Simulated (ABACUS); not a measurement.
Electronic-structure run of P (part 1 of 2)

System: P (Pmna, 4 atoms in the cell).
Method: Kohn-Sham DFT of a periodic cell, r2SCAN, SG15 ONCV 1.2 PBE (ABACUS 3.10.1).

The structure derives from a Materials Project entry. The run did not end well.

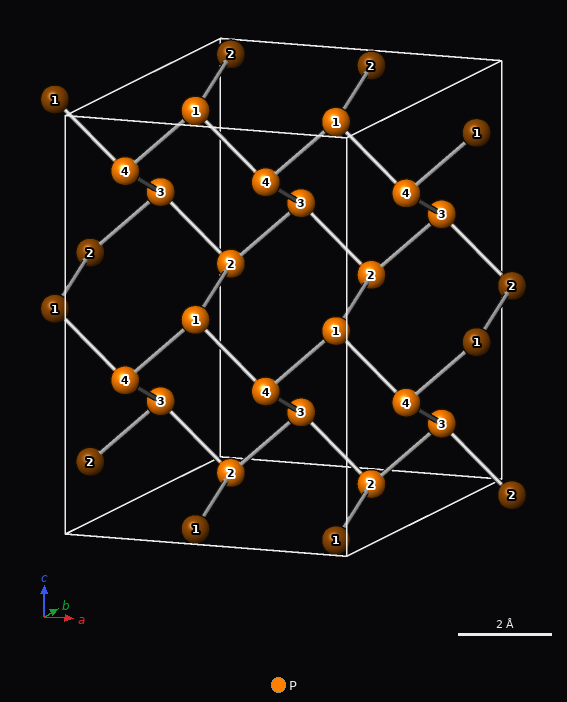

Figure 1. The structure (ball-and-stick view of the 2 × 2 repeat of the cell, with the vacuum cut short, seen slightly off an axis; neighbours outside the cell are drawn fainter; atoms are numbered from 1 in the order of the input). An atom can appear more than once, as a periodic image. Near neighbours in the periodic cell (some may lie outside the picture): P has 3 P at 2.20 to 2.24 Å.

The input
```
INPUT_PARAMETERS
suffix              P
calculation         scf
basis_type          pw
pseudo_dir          ./
symmetry            1
dft_functional      MGGA_X_R2SCAN+MGGA_C_R2SCAN
ecutwfc             69
pseudo_rcut         7
nspin               1
nbands              20
ks_solver           dav
smearing_method     fd
smearing_sigma      0.00367493
scf_thr             1e-08
scf_nmax            100
mixing_type         broyden
mixing_beta         0.7
cal_force           1
cal_stress          1
mixing_tau          1
out_chg             1
kpar                4
```

File STRU
```
ATOMIC_SPECIES
P 30.9738 P_ONCV_PBE-1.2.upf

LATTICE_CONSTANT
1.8897261246

LATTICE_VECTORS
3.2837277200 0.0000000000 0.0000000000
0.0000000000 34.8570309900 0.0000000000
0.0000000000 0.0000000000 4.6320847100

ATOMIC_POSITIONS
Cartesian

P
0.0
4
1.6418638600 33.8204327339 4.2052347689 1 1 1
1.6418638600 1.0365982561 0.4268499411 1 1 1
0.0000000000 1.0365982561 1.8891924139 1 1 1
0.0000000000 33.8204327339 2.7428922961 1 1 1
```

File KPT
```
K_POINTS
0
Gamma
5 1 4 0 0 0
```

Run on 4 threads of Intel Xeon @ 2.50GHz (Skylake/Cascade Lake), 128 GiB of memory available, shared host.

Launched with:
```bash
OMP_NUM_THREADS=1 mpirun -np 4 abacus > log
```

Log
```
ABACUS v3.10.1

               Atomic-orbital Based Ab-initio Computation at UStc

 ------------------------------------------------------------------------------------

 READING GENERAL INFORMATION
                           global_out_dir = OUT.P/
                           global_in_card = INPUT
                               pseudo_dir = ./
                              orbital_dir =
                                    DSIZE = 4
                                    GSIZE = 1

 READING UNITCELL INFORMATION
                                    ntype = 1
                  lattice constant (Bohr) = 1.88973
              lattice constant (Angstrom) = 1

 READING ATOM TYPE 1
                               atom label = P
                      L=0, number of zeta = 1
                      L=1, number of zeta = 1
                      L=2, number of zeta = 1
             number of atom for this type = 4

                        TOTAL ATOM NUMBER = 4
CARTESIAN COORDINATES ( UNIT =       1.889726124600 Bohr ).
    atom                   x                   y                   z     mag                  vx                  vy                  vz
tauc_P1            1.6418638600       33.8204327339        4.2052347689  0.0000        0.0000000000        0.0000000000        0.0000000000
tauc_P2            1.6418638600        1.0365982561        0.4268499411  0.0000        0.0000000000        0.0000000000        0.0000000000
tauc_P3            0.0000000000        1.0365982561        1.8891924139  0.0000        0.0000000000        0.0000000000        0.0000000000
tauc_P4            0.0000000000       33.8204327339        2.7428922961  0.0000        0.0000000000        0.0000000000        0.0000000000

                          Volume (Bohr^3) = 3577.92
                             Volume (A^3) = 530.192

 Lattice vectors: (Cartesian coordinate: in unit of a_0)
             +3.28373                  +0                  +0
                   +0             +34.857                  +0
                   +0                  +0            +4.63208
 Reciprocal vectors: (Cartesian coordinate: in unit of 2 pi/a_0)
            +0.304532                  -0                  +0
                   -0          +0.0286886                  -0
                   +0                  -0           +0.215886
 The esolver type has been set to : ksdft_pw

                PAO radial cut off (Bohr) = 7

 Read in pseudopotential file is P_ONCV_PBE-1.2.upf
                     pseudopotential type = NC
          exchange-correlation functional = PBE
                 nonlocal core correction = 0
                        valence electrons = 5
                                     lmax = 1
                           number of zeta = 0
                     number of projectors = 4
                           L of projector = 0
                           L of projector = 0
                           L of projector = 1
                           L of projector = 1
 XC functional updated to : MGGA_X_R2SCAN+MGGA_C_R2SCAN
          exchange-correlation functional = MGGA_X_R2SCAN+MGGA_C_R2SCAN
     initial pseudo atomic orbital number = 0

 SETUP THE ELECTRONS NUMBER
             electron number of element P = 5
       total electron number of element P = 20
            AUTOSET number of electrons:  = 20
                           occupied bands = 10
                                   NBANDS = 20
                                   NLOCAL = 36

 SETUP THE PLANE WAVE BASIS
 energy cutoff for charge/potential (unit:Ry) = 276
            fft grid for charge/potential = [ 36, 360, 48 ]
                        fft grid division = [ 1, 1, 1 ]
        big fft grid for charge/potential = [ 36, 360, 48 ]
                                     nbxx = 622080
                                     nrxx = 622080

 SETUP PLANE WAVES FOR CHARGE/POTENTIAL
                    number of plane waves = 277187
                         number of sticks = 8997

 PARALLEL PW FOR CHARGE/POTENTIAL
     PROC   COLUMNS(POT)             PW
        1           8997         277187
 --------------- sum -------------------
        1           8997         277187
                            number of |g| = 37563
                                  max |g| = 24.9655
                                  min |g| = 0

----------- Double Check Mixing Parameters Begin ------------
mixing_type: broyden
mixing_beta: 0.7
mixing_gg0: 1
mixing_gg0_min: 0.1
mixing_ndim: 8
----------- Double Check Mixing Parameters End ------------

 LATTICE VECTORS: (CARTESIAN COORDINATE: IN UNIT OF A0)
             +3.28373                  +0                  +0
                   +0             +34.857                  +0
                   +0                  +0            +4.63208
                       right hand lattice = 1
                                   NORM_A = 3.28373
                                   NORM_B = 34.857
                                   NORM_C = 4.63208
                           ALPHA (DEGREE) = 90
                           BETA  (DEGREE) = 90
                           GAMMA (DEGREE) = 90

 The lattice vectors have been changed (STRU_SIMPLE.cif)

(for optimal symmetric configuration:)
                             BRAVAIS TYPE = 8
                     BRAVAIS LATTICE NAME = 08. Orthorhombic P(simple)
                                    ibrav = 8
                                    IBRAV = 8
                                  BRAVAIS = SIMPLE ORTHORHOMBIC CELL
                       LATTICE CONSTANT A = 3.28373
                                B/A RATIO = 1.41062
                                C/A RATIO = 10.6151
Original cell was already a primitive cell.
                        ROTATION MATRICES = 8
              PURE POINT GROUP OPERATIONS = 4
                   SPACE GROUP OPERATIONS = 8
                                       C2 = 1
                                       C3 = 0
                                       C4 = 0
                                       C6 = 0
                                       S1 = 1
                                       S3 = 0
                                       S4 = 0
                                       S6 = 0
                              POINT GROUP = C_2h
                                       C2 = 3
                                       C3 = 0
                                       C4 = 0
                                       C6 = 0
                                       S1 = 3
                                       S3 = 0
                                       S4 = 0
                                       S6 = 0
               POINT GROUP IN SPACE GROUP = D_2h

 SETUP K-POINTS
                                    nspin = 1
                   Input type of k points = Monkhorst-Pack(Gamma)
                                   nkstot = 20
                       right hand lattice = 1
(for reciprocal lattice: )
                             BRAVAIS TYPE = 8
                     BRAVAIS LATTICE NAME = 08. Orthorhombic P(simple)
                                    ibrav = 8
                       right hand lattice = 1
(for k-lattice: )
                             BRAVAIS TYPE = 8
                     BRAVAIS LATTICE NAME = 08. Orthorhombic P(simple)
                                    ibrav = 8
                       right hand lattice = 1
                        ROTATION MATRICES = 8
                               nkstot_ibz = 9
K-POINTS REDUCTION ACCORDING TO SYMMETRY
     IBZ    DIRECT_X    DIRECT_Y    DIRECT_Z  WEIGHT  ibz2bz
       1  0.00000000  0.00000000  0.00000000  0.0500       0
       2  0.20000000  0.00000000  0.00000000  0.1000       1
       3  0.40000000  0.00000000  0.00000000  0.1000       2
       4  0.00000000  0.00000000  0.25000000  0.1000       5
       5  0.20000000  0.00000000  0.25000000  0.2000       6
       6  0.40000000  0.00000000  0.25000000  0.2000       7
       7  0.00000000  0.00000000  0.50000000  0.0500      10
       8  0.20000000  0.00000000  0.50000000  0.1000      11
       9  0.40000000  0.00000000  0.50000000  0.1000      12

                               nkstot now = 9
[... K-POINTS DIRECT COORDINATES: 9 rows ...]

           k-point number in this process = 3
       minimum distributed K point number = 2
[... stars of the k points ...]

[... K-POINTS CARTESIAN COORDINATES: 3 rows ...]

[... K-POINTS DIRECT COORDINATES: 3 rows ...]

 SETUP PLANE WAVES FOR WAVE FUNCTIONS
     energy cutoff for wavefunc (unit:Ry) = 69
              fft grid for wave functions = [ 36, 360, 48 ]
                    number of plane waves = 39951
                         number of sticks = 2471

 PARALLEL PW FOR WAVE FUNCTIONS
     PROC   COLUMNS(POT)             PW
        1           2471          39951
 --------------- sum -------------------
        1           2471          39951

 SETUP NONLOCAL PSEUDOPOTENTIALS IN PLANE WAVE BASIS
 P non-local projectors:
 projector 1 L=0
 projector 2 L=0
 projector 3 L=1
 projector 4 L=1
      TOTAL NUMBER OF NONLOCAL PROJECTORS = 32

 Init Non-Local PseudoPotential table :
 Init Non-Local-Pseudopotential done.

                                     npwx = 34670

 -------------------------------------------
 SELF-CONSISTENT
 -------------------------------------------

                                 init_chg = atomic

 PW ALGORITHM --------------- ION=   1  ELEC=   1--------------------------------

 Notice: Threshold on eigenvalues was too large.
 hsover_error=0.2 > DRHO=0.0637635
 Origin diag ethr = 0.01
 New diag ethr = 0.000318818

 Density error is 0.0628066393322
                          Error Threshold = 0.000318817654624
----------------------------------------------------------
     Energy           Rydberg                 eV
----------------------------------------------------------
 E_KohnSham     -52.7584830320       -717.8159870720
 E_Harris       -52.2984311670       -711.5566603325
 E_Fermi        -0.2439951375        -3.3197241549
----------------------------------------------------------
```
